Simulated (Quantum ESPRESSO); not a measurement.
Geometry relaxation, with input and output: Cs

Cs (2 atoms in the cell), computed with Kohn-Sham DFT of a periodic cell, BP86 with D3, SSSP 1.3 efficiency PBE, no spin polarisation (Quantum ESPRESSO 7.5).

The structure derives from a Materials Project entry.

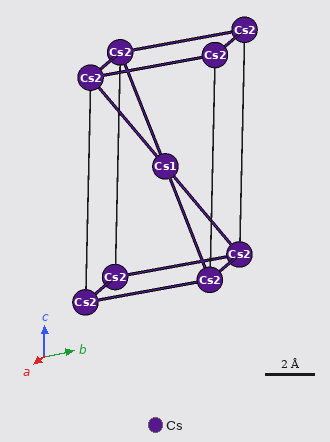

The structure as given in the input (ball-and-stick view of the cell of the calculation, seen slightly off an axis; atoms are numbered from 1 in the order of the input). An atom can appear more than once, as a periodic image.

Input:
```
&CONTROL
  calculation = 'relax'
  prefix = 'pwscf'
  outdir = './tmp'
  pseudo_dir = './pseudo'
  tprnfor = .true.
  disk_io = 'low'
  nstep = 40
  forc_conv_thr = 0.0004
  etot_conv_thr = 1d-05
/
&SYSTEM
  ibrav = 0
  nat = 2
  ntyp = 1
  ecutwfc = 55
  ecutrho = 440
  nbnd = 15
  input_dft = 'bp'
  occupations = 'smearing'
  smearing = 'fd'
  degauss = 0.01469973
  vdw_corr = 'grimme-d3'
  dftd3_version = 3
/
&ELECTRONS
  conv_thr = 4d-10
  electron_maxstep = 120
  mixing_beta = 0.5
/
&IONS
  ion_dynamics = 'bfgs'
/
ATOMIC_SPECIES
Cs   132.9055 Cs_pbe_v1.uspp.F.UPF
CELL_PARAMETERS angstrom
  -0.2336181900   -3.6659055400   -3.2132567600
   0.6437198200    3.9486806200   -3.4960318400
   9.3661396800    0.8773380200   -0.4101016300
ATOMIC_POSITIONS crystal
Cs     0.4995375200    0.5016021500    0.4990495600
Cs     0.0004624800    0.9983978500    0.0009504400
K_POINTS automatic
3 3 2 0 0 0
```

Launch command:
```bash
OMP_NUM_THREADS=1 pw.x -in pw.in > pw.out
```

What the program printed:
```
This program is part of the open-source Quantum ESPRESSO suite
     for quantum simulation of materials; please cite
         "P. Giannozzi et al., J. Phys.:Condens. Matter 21 395502 (2009);
         "P. Giannozzi et al., J. Phys.:Condens. Matter 29 465901 (2017);
         "P. Giannozzi et al., J. Chem. Phys. 152 154105 (2020);
          URL
     in publications or presentations arising from this work. More details at

     IMPORTANT: XC functional enforced from input :
     Exchange-correlation= BP
                           (   1   1   1   1   0   0   0)
     Any further DFT definition will be discarded
     Please, verify this is what you really want

     Message from routine setup:
     using ibrav=0 with symmetry is DISCOURAGED, use correct ibrav instead

     G-vector sticks info
     --------------------
     sticks:   dense  smooth     PW     G-vecs:    dense   smooth      PW
     Sum        3217    1605    445               248071    87635   12819

     Using Slab Decomposition

     bravais-lattice index     =            0
     lattice parameter (alat)  =       9.2226  a.u.
     unit-cell volume          =    1590.9578 (a.u.)^3
     number of atoms/cell      =            2
     number of atomic types    =            1
     number of electrons       =        18.00
     number of Kohn-Sham states=           15
     kinetic-energy cutoff     =      55.0000  Ry
     charge density cutoff     =     440.0000  Ry
     scf convergence threshold =      4.0E-10
     mixing beta               =       0.5000
     number of iterations used =            8  plain     mixing
     energy convergence thresh.=      1.0E-05
     force convergence thresh. =      4.0E-04
     Exchange-correlation= BP
                           (   1   1   1   1   0   0   0)
     nstep                     =           40

     celldm(1)=   9.222650  celldm(2)=   0.000000  celldm(3)=   0.000000
     celldm(4)=   0.000000  celldm(5)=   0.000000  celldm(6)=   0.000000

     crystal axes: (cart. coord. in units of alat)
               a(1) = (  -0.047868  -0.751146  -0.658398 )
               a(2) = (   0.131899   0.809087  -0.716339 )
               a(3) = (   1.919127   0.179767  -0.084030 )

     reciprocal axes: (cart. coord. in units 2 pi/alat)
               b(1) = (  0.029972 -0.672381 -0.753919 )
               b(2) = ( -0.089481  0.625002 -0.706539 )
               b(3) = (  0.527968 -0.059726  0.029754 )

     PseudoPot. # 1 for Cs read from file:
     Cs_pbe_v1.uspp.F.UPF
     Pseudo is Ultrasoft + core correction, Zval =  9.0
     Generated by new atomic code, or converted to UPF format
     Using radial grid of  905 points,  6 beta functions with:
                l(1) =   0
                l(2) =   0
                l(3) =   1
                l(4) =   1
                l(5) =   2
                l(6) =   2
     Q(r) pseudized with  6 coefficients,  rinner =    1.500   1.500   1.500
                                                       1.500   1.500

     atomic species   valence    mass     pseudopotential
     Cs                9.00   132.90550     Cs( 1.00)

      2 Sym. Ops., with inversion, found ( 1 have fractional translation)

   Cartesian axes

     site n.     atom                  positions (alat units)
         1        Cs     tau(   1) = (   0.9999881   0.1203267  -0.7301469  )
         2        Cs     tau(   2) = (   0.1334891   0.8076141  -0.7155756  )

     --------------------------------------------
     DFT-D3 Dispersion Correction (3-body terms):
     --------------------------------------------
       Reference C6 values for interpolation:

         atom   Coordination number   C6
         Cs         0.000         18661.46
         Cs         0.991          1298.18

       Values used:

         atom   Coordination number  R0_AB[au]  C6      C8
         Cs         6.304            4.778   1298.18 473131.84
         Cs         6.304            4.778   1298.18 473131.84

         Molecular C6 ( Ry / a.u.^6 ) =      5192.74

     number of k points=    10  Fermi-Dirac smearing, width (Ry)=  0.0147
                       cart. coord. in units 2pi/alat
        k(    1) = (   0.0000000   0.0000000   0.0000000), wk =   0.1111111
        k(    2) = (  -0.2639838   0.0298632  -0.0148772), wk =   0.1111111
        k(    3) = (  -0.0298270   0.2083339  -0.2355132), wk =   0.2222222
        k(    4) = (  -0.2938108   0.2381971  -0.2503904), wk =   0.2222222
        k(    5) = (   0.0099907  -0.2241269  -0.2513062), wk =   0.2222222
        k(    6) = (  -0.2539931  -0.1942637  -0.2661834), wk =   0.2222222
        k(    7) = (  -0.0198363  -0.0157930  -0.4868193), wk =   0.2222222
        k(    8) = (  -0.2838201   0.0140702  -0.5016966), wk =   0.2222222
        k(    9) = (   0.0398176  -0.4324608  -0.0157930), wk =   0.2222222
        k(   10) = (  -0.2241662  -0.4025976  -0.0306702), wk =   0.2222222

     Dense  grid:   248071 G-vectors     FFT dimensions: (  64,  72, 120)

     Smooth grid:    87635 G-vectors     FFT dimensions: (  48,  48,  90)

     Initial potential from superposition of free atoms

     starting charge      17.9212, renormalised to      18.0000
     Starting wfcs are   26 randomized atomic wfcs

     Self-consistent Calculation

     iteration #  1     ecut=    55.00 Ry     beta= 0.50
     Davidson diagonalization with overlap
     ethr =  1.00E-02,  avg # of iterations =  2.0

     Threshold (ethr) on eigenvalues was too large:
     Diagonalizing with lowered threshold

     Davidson diagonalization with overlap
     ethr =  1.67E-05,  avg # of iterations =  5.3

     total energy              =    -126.56640745 Ry
     estimated scf accuracy    <       0.00318213 Ry

     iteration #  2     ecut=    55.00 Ry     beta= 0.50
     Davidson diagonalization with overlap
     ethr =  1.77E-05,  avg # of iterations =  2.0

     total energy              =    -126.56717150 Ry
     estimated scf accuracy    <       0.00027661 Ry

     iteration #  3     ecut=    55.00 Ry     beta= 0.50
     Davidson diagonalization with overlap
     ethr =  1.54E-06,  avg # of iterations =  6.2

     total energy              =    -126.56734844 Ry
     estimated scf accuracy    <       0.00003161 Ry

     iteration #  4     ecut=    55.00 Ry     beta= 0.50
     Davidson diagonalization with overlap
     ethr =  1.76E-07,  avg # of iterations =  4.9

     total energy              =    -126.56738864 Ry
     estimated scf accuracy    <       0.00001546 Ry

     iteration #  5     ecut=    55.00 Ry     beta= 0.50
     Davidson diagonalization with overlap
     ethr =  8.59E-08,  avg # of iterations =  2.0

     total energy              =    -126.56739856 Ry
     estimated scf accuracy    <       0.00000038 Ry

     iteration #  6     ecut=    55.00 Ry     beta= 0.50
     Davidson diagonalization with overlap
     ethr =  2.12E-09,  avg # of iterations =  4.4

     total energy              =    -126.56740081 Ry
     estimated scf accuracy    <       0.00000010 Ry

     iteration #  7     ecut=    55.00 Ry     beta= 0.50
     Davidson diagonalization with overlap
     ethr =  5.80E-10,  avg # of iterations =  4.1

     total energy              =    -126.56740133 Ry
     estimated scf accuracy    <       0.00000002 Ry

     iteration #  8     ecut=    55.00 Ry     beta= 0.50
     Davidson diagonalization with overlap
     ethr =  1.26E-10,  avg # of iterations =  2.2

     total energy              =    -126.56740145 Ry
     estimated scf accuracy    <          7.6E-10 Ry

     iteration #  9     ecut=    55.00 Ry     beta= 0.50
     Davidson diagonalization with overlap
     ethr =  4.22E-12,  avg # of iterations =  5.3

     End of self-consistent calculation

          k = 0.0000 0.0000 0.0000 ( 10917 PWs)   bands (ev):

   -21.8810 -21.8764  -8.7526  -8.6462  -8.6457  -8.6307  -8.6132  -8.5947
     0.4593   2.0076   2.8307   3.4481   3.7520   4.2472   5.1002

          k =-0.2640 0.0299-0.0149 ( 10920 PWs)   bands (ev):

   -21.8788 -21.8786  -8.6959  -8.6923  -8.6445  -8.6443  -8.6045  -8.6037
     1.0316   1.0402   3.5877   3.6086   3.6506   3.6512   5.1076

          k =-0.0298 0.2083-0.2355 ( 10957 PWs)   bands (ev):

   -21.8776 -21.8753  -8.7284  -8.7137  -8.7028  -8.6570  -8.6051  -8.5957
     1.2486   2.5036   2.8442   3.2093   3.3275   4.0025   5.0638

          k =-0.2938 0.2382-0.2504 ( 10966 PWs)   bands (ev):

   -21.8781 -21.8749  -8.7465  -8.7233  -8.6862  -8.6454  -8.6073  -8.5934
     1.4455   1.9219   2.9754   3.2525   3.5399   3.9839   5.0689

          k = 0.0100-0.2241-0.2513 ( 10949 PWs)   bands (ev):

   -21.8729 -21.8706  -8.7650  -8.7564  -8.7056  -8.6466  -8.6312  -8.6289
     1.3709   2.8159   2.9862   3.2479   3.5975   4.0215   4.9561

          k =-0.2540-0.1943-0.2662 ( 10972 PWs)   bands (ev):

   -21.8720 -21.8714  -8.7702  -8.7700  -8.6714  -8.6611  -8.6332  -8.6274
     1.7346   1.8737   3.3426   3.3829   3.6742   3.9760   4.9472

          k =-0.0198-0.0158-0.4868 ( 10970 PWs)   bands (ev):

   -21.8701 -21.8689  -8.7669  -8.7555  -8.6983  -8.6962  -8.6722  -8.6507
     2.1342   2.8651   3.0237   3.1935   3.6770   4.2029   4.4353

          k =-0.2838 0.0141-0.5017 ( 10979 PWs)   bands (ev):

   -21.8702 -21.8689  -8.7601  -8.7538  -8.7080  -8.7013  -8.6672  -8.6496
     2.3954   2.6335   3.1055   3.3394   3.5241   3.6020   4.5720

          k = 0.0398-0.4325-0.0158 ( 10971 PWs)   bands (ev):

   -21.8701 -21.8690  -8.7607  -8.7586  -8.6987  -8.6869  -8.6781  -8.6493
     1.8555   2.6851   3.0178   3.5485   3.8865   4.1647   4.2588

          k =-0.2242-0.4026-0.0307 ( 10952 PWs)   bands (ev):

   -21.8705 -21.8686  -8.7629  -8.7521  -8.7020  -8.6958  -8.6748  -8.6449
     2.0150   2.5241   3.2725   3.4009   3.8220   3.9682   4.1365

     the Fermi energy is     2.0417 ev

!    total energy              =    -126.56740149 Ry
     estimated scf accuracy    <          9.3E-11 Ry
     smearing contrib. (-TS)   =      -0.02153177 Ry
     internal energy E=F+TS    =    -126.54586971 Ry

     The total energy is F=E-TS. E is the sum of the following terms:
     one-electron contribution =     -36.31120454 Ry
     hartree contribution      =      20.62262456 Ry
     xc contribution           =     -60.66295853 Ry
     ewald contribution        =     -50.16266307 Ry
     DFT-D3 Dispersion         =      -0.03166813 Ry

     convergence has been achieved in   9 iterations

     Forces acting on atoms (cartesian axes, Ry/au):

     atom    1 type  1   force =     0.00030836   -0.00012196    0.00007912
     atom    2 type  1   force =    -0.00030836    0.00012196   -0.00007912

     Total force =     0.000482     Total SCF correction =     0.000022

     BFGS Geometry Optimization
     Energy error            =      2.3E-07 Ry
     Gradient error          =      3.1E-04 Ry/Bohr

     bfgs converged in   1 scf cycles and   0 bfgs steps
     (criteria: energy <  1.0E-05 Ry, force <  4.0E-04 Ry/Bohr)

     End of BFGS Geometry Optimization

     Final energy             =    -126.5674014892 Ry
Begin final coordinates

ATOMIC_POSITIONS (crystal)
Cs               0.4995375200        0.5016021500        0.4990495600
Cs               0.0004624800        0.9983978500        0.0009504400
End final coordinates

=------------------------------------------------------------------------------=
   JOB DONE.
=------------------------------------------------------------------------------=
```

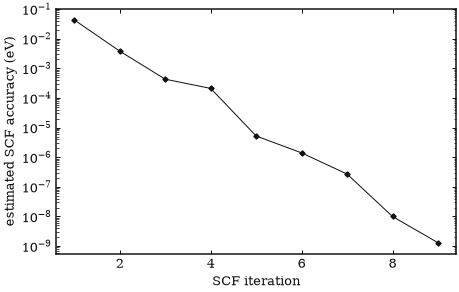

Convergence of the self-consistent field: estimated SCF accuracy against the iteration. The field takes 9 iterations in all.

Summary:

- outcome: converged
- space group (tolerance 0.01 Å): P-1 (2)
- electrons treated: 18
- free energy: −1722.0372 eV
- Fermi energy: 2.042 eV
- gap on the k-point mesh: none (metallic)
- final volume: 235.76 Å³
- largest force (length of the vector): 0.009 eV/Å
- hardware: 1 thread of Intel Xeon @ 2.50GHz (Skylake/Cascade Lake), 16 GiB of memory available, shared host
- wall time: 60 s
- peak memory: 0.88 GiB

Notes:

Further notes kept with the run: potentials made for another functional. Points of doubt noted for this run: coarse mesh; potentials made for another functional.
